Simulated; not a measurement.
**Geometry relaxation of LiF (part 3 of 3)**

LiF (slab, 32 atoms in the cell); DFT PBE+D3(BJ), scalar-relativistic, plane waves, PAW, no spin polarisation; cutoff 420 eV, 5×5×1 k-mesh, Gaussian smearing of 0.05 eV. The structure derives from an entry of the Crystallography Open Database. The input holds or restrains some coordinates. It belongs to a series of runs on one base structure; here: clean slab, lower half held.

Trajectory as extended XYZ (Å, eV, eV/Å), 3 frames, from step=1 to step=3
```
32
Lattice="5.6574 0.0000 0.0000 0.0000 5.6574 0.0000 0.0000 0.0000 23.0006" Properties=species:S:1:pos:R:3:forces:R:3 step=1 energy=-16261.83175
Li    1.4144    1.4144    8.5000    0.0000   0.0000   0.3292
Li    1.4144    4.2431    8.5000    0.0000   0.0000   0.3292
Li    4.2431    1.4144    8.5000    0.0000   0.0000   0.3292
Li    4.2431    4.2431    8.5000    0.0000   0.0000   0.3292
F     2.8287    2.8287    8.5000    0.0000   0.0000  -0.3881
F     2.8287    0.0000    8.5000    0.0000   0.0000  -0.3881
F     0.0000    2.8287    8.5000    0.0000   0.0000  -0.3881
F     0.0000    0.0000    8.5000    0.0000   0.0000  -0.3881
Li    2.8287    2.8287   10.5002    0.0000   0.0000   0.0262
Li    2.8287    0.0000   10.5002    0.0000   0.0000   0.0262
Li    0.0000    2.8287   10.5002    0.0000   0.0000   0.0262
Li    0.0000    0.0000   10.5002    0.0000   0.0000   0.0262
F     4.2431    4.2431   10.5002    0.0000   0.0000  -0.0041
F     4.2431    1.4144   10.5002    0.0000   0.0000  -0.0041
F     1.4144    4.2431   10.5002    0.0000   0.0000  -0.0041
F     1.4144    1.4144   10.5002    0.0000   0.0000  -0.0041
Li    4.2431    4.2431   12.5004    0.0000   0.0000  -0.0262
Li    4.2431    1.4144   12.5004    0.0000   0.0000  -0.0262
Li    1.4144    4.2431   12.5004    0.0000   0.0000  -0.0262
Li    1.4144    1.4144   12.5004    0.0000   0.0000  -0.0262
F     0.0000    0.0000   12.5004    0.0000   0.0000   0.0041
F     0.0000    2.8287   12.5004    0.0000   0.0000   0.0041
F     2.8287    0.0000   12.5004    0.0000   0.0000   0.0041
F     2.8287    2.8287   12.5004    0.0000   0.0000   0.0041
Li    0.0000    0.0000   14.5006    0.0000   0.0000  -0.3292
Li    0.0000    2.8287   14.5006    0.0000   0.0000  -0.3292
Li    2.8287    0.0000   14.5006    0.0000   0.0000  -0.3292
Li    2.8287    2.8287   14.5006    0.0000   0.0000  -0.3292
F     1.4144    1.4144   14.5006    0.0000   0.0000   0.3881
F     1.4144    4.2431   14.5006    0.0000   0.0000   0.3881
F     4.2431    1.4144   14.5006    0.0000   0.0000   0.3881
F     4.2431    4.2431   14.5006    0.0000   0.0000   0.3881
32
Lattice="5.6574 0.0000 0.0000 0.0000 5.6574 0.0000 0.0000 0.0000 23.0006" Properties=species:S:1:pos:R:3:forces:R:3 step=2 energy=-16261.88054
Li    1.4144    1.4144    8.5000    0.0000   0.0000   0.3294
Li    1.4144    4.2431    8.5000    0.0000   0.0000   0.3294
Li    4.2431    1.4144    8.5000    0.0000   0.0000   0.3294
Li    4.2431    4.2431    8.5000    0.0000   0.0000   0.3294
F     2.8287    2.8287    8.5000    0.0000   0.0000  -0.3882
F     2.8287    0.0000    8.5000    0.0000   0.0000  -0.3882
F     0.0000    2.8287    8.5000    0.0000   0.0000  -0.3882
F     0.0000    0.0000    8.5000    0.0000   0.0000  -0.3882
Li    2.8287    2.8287   10.5002    0.0000   0.0000   0.0096
Li    2.8287    0.0000   10.5002    0.0000   0.0000   0.0096
Li    0.0000    2.8287   10.5002    0.0000   0.0000   0.0096
Li    0.0000    0.0000   10.5002    0.0000   0.0000   0.0096
F     4.2431    4.2431   10.5002    0.0000   0.0000   0.0106
F     4.2431    1.4144   10.5002    0.0000   0.0000   0.0106
F     1.4144    4.2431   10.5002    0.0000   0.0000   0.0106
F     1.4144    1.4144   10.5002    0.0000   0.0000   0.0106
Li    4.2431    4.2431   12.5107    0.0000   0.0000  -0.0509
Li    4.2431    1.4144   12.5107    0.0000   0.0000  -0.0509
Li    1.4144    4.2431   12.5107    0.0000   0.0000  -0.0509
Li    1.4144    1.4144   12.5107    0.0000   0.0000  -0.0509
F     0.0000    0.0000   12.4944    0.0000   0.0000   0.0771
F     0.0000    2.8287   12.4944    0.0000   0.0000   0.0771
F     2.8287    0.0000   12.4944    0.0000   0.0000   0.0771
F     2.8287    2.8287   12.4944    0.0000   0.0000   0.0771
Li    0.0000    0.0000   14.4787    0.0000   0.0000  -0.0950
Li    0.0000    2.8287   14.4787    0.0000   0.0000  -0.0950
Li    2.8287    0.0000   14.4787    0.0000   0.0000  -0.0950
Li    2.8287    2.8287   14.4787    0.0000   0.0000  -0.0950
F     1.4144    1.4144   14.5337    0.0000   0.0000   0.1073
F     1.4144    4.2431   14.5337    0.0000   0.0000   0.1073
F     4.2431    1.4144   14.5337    0.0000   0.0000   0.1073
F     4.2431    4.2431   14.5337    0.0000   0.0000   0.1073
32
Lattice="5.6574 0.0000 0.0000 0.0000 5.6574 0.0000 0.0000 0.0000 23.0006" Properties=species:S:1:pos:R:3:forces:R:3 step=3 energy=-16261.88577
Li    1.4144    1.4144    8.5000    0.0000   0.0000   0.3294
Li    1.4144    4.2431    8.5000    0.0000   0.0000   0.3294
Li    4.2431    1.4144    8.5000    0.0000   0.0000   0.3294
Li    4.2431    4.2431    8.5000    0.0000   0.0000   0.3294
F     2.8287    2.8287    8.5000    0.0000   0.0000  -0.3880
F     2.8287    0.0000    8.5000    0.0000   0.0000  -0.3880
F     0.0000    2.8287    8.5000    0.0000   0.0000  -0.3880
F     0.0000    0.0000    8.5000    0.0000   0.0000  -0.3880
Li    2.8287    2.8287   10.5002    0.0000   0.0000   0.0194
Li    2.8287    0.0000   10.5002    0.0000   0.0000   0.0194
Li    0.0000    2.8287   10.5002    0.0000   0.0000   0.0194
Li    0.0000    0.0000   10.5002    0.0000   0.0000   0.0194
F     4.2431    4.2431   10.5002    0.0000   0.0000   0.0180
F     4.2431    1.4144   10.5002    0.0000   0.0000   0.0180
F     1.4144    4.2431   10.5002    0.0000   0.0000   0.0180
F     1.4144    1.4144   10.5002    0.0000   0.0000   0.0180
Li    4.2431    4.2431   12.5131    0.0000   0.0000  -0.0135
Li    4.2431    1.4144   12.5131    0.0000   0.0000  -0.0135
Li    1.4144    4.2431   12.5131    0.0000   0.0000  -0.0135
Li    1.4144    1.4144   12.5131    0.0000   0.0000  -0.0135
F     0.0000    0.0000   12.5008    0.0000   0.0000   0.0297
F     0.0000    2.8287   12.5008    0.0000   0.0000   0.0297
F     2.8287    0.0000   12.5008    0.0000   0.0000   0.0297
F     2.8287    2.8287   12.5008    0.0000   0.0000   0.0297
Li    0.0000    0.0000   14.4752    0.0000   0.0000  -0.0024
Li    0.0000    2.8287   14.4752    0.0000   0.0000  -0.0024
Li    2.8287    0.0000   14.4752    0.0000   0.0000  -0.0024
Li    2.8287    2.8287   14.4752    0.0000   0.0000  -0.0024
F     1.4144    1.4144   14.5490    0.0000   0.0000   0.0074
F     1.4144    4.2431   14.5490    0.0000   0.0000   0.0074
F     4.2431    1.4144   14.5490    0.0000   0.0000   0.0074
F     4.2431    4.2431   14.5490    0.0000   0.0000   0.0074
```

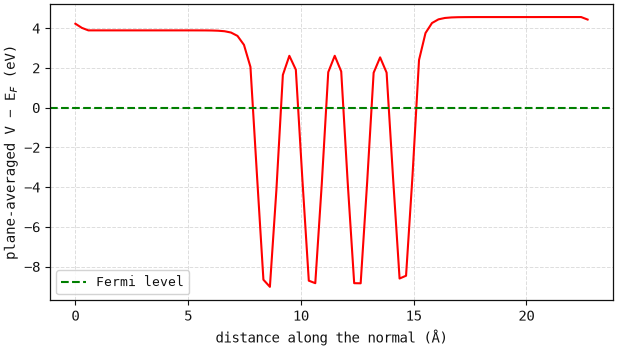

Fig. 1: Plane average of the electrostatic potential energy of an electron across the cell, from the Fermi level. The vacuum level lies 4.56 eV above the Fermi level on the upper side and 3.89 eV on the lower.

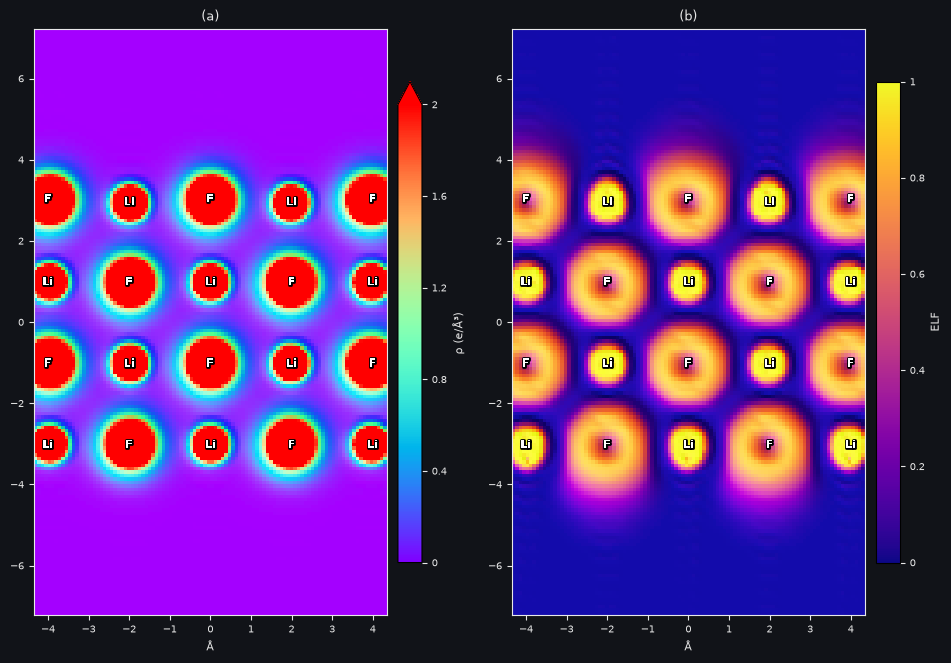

Fig. 2: (a) valence electron density; (b) ELF on the (110) plane of the calculation cell, a cut from vacuum to vacuum. The plane passes through Li and F nuclei. Li–F (1.97 Å): the density is about 0.29 e/Å³ at the midpoint; the ELF is about 0.40 at the midpoint. Li–F (2.01 Å): the density is about 0.26 e/Å³ at the midpoint; the ELF is about 0.40 at the midpoint. The density dies away to nearly zero in the vacuum. The strong features right at Li lie inside the PAW spheres (semicore, d or f shells) and say nothing about bonding. In a PAW calculation such maps are meaningful between the atoms, not at the nuclei.

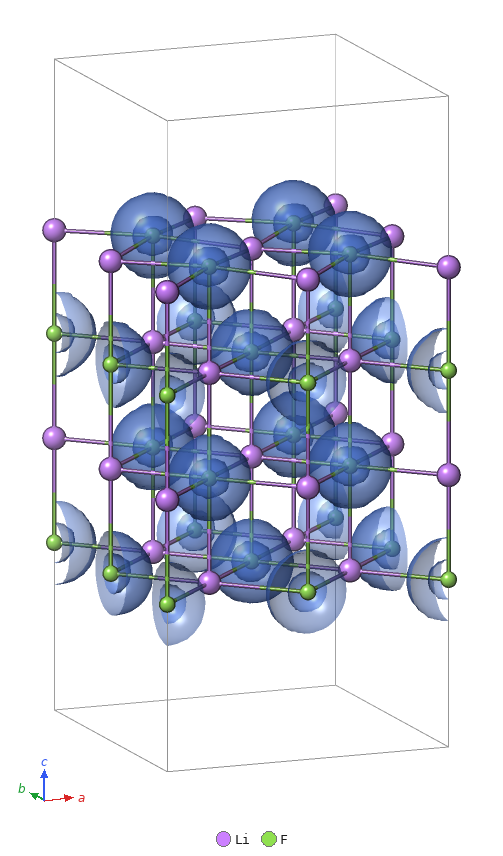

Fig. 3: Isosurface of the electron localisation function at 0.75 (blue), seen slightly off an axis. Core shells and regions of very low density are left out. Sticks mark near contacts. Counts are for one cell; the picture repeats the cell along the surface.  Values along some short contacts: Li–F (1.97 Å): the ELF is about 0.40 at the midpoint. Li–F (2.04 Å): the ELF is about 0.40 at the midpoint.

The PBE+D3(BJ) relaxation behind this (32 atoms in its input) took 25 s on 4 threads (processor not recorded). Launch command: `dft run input.yaml --threads 4 --pin off --max-ram 12288MiB --backend cpu --events-out ev --progress --plain --runs-dir out`. The program was a development build.
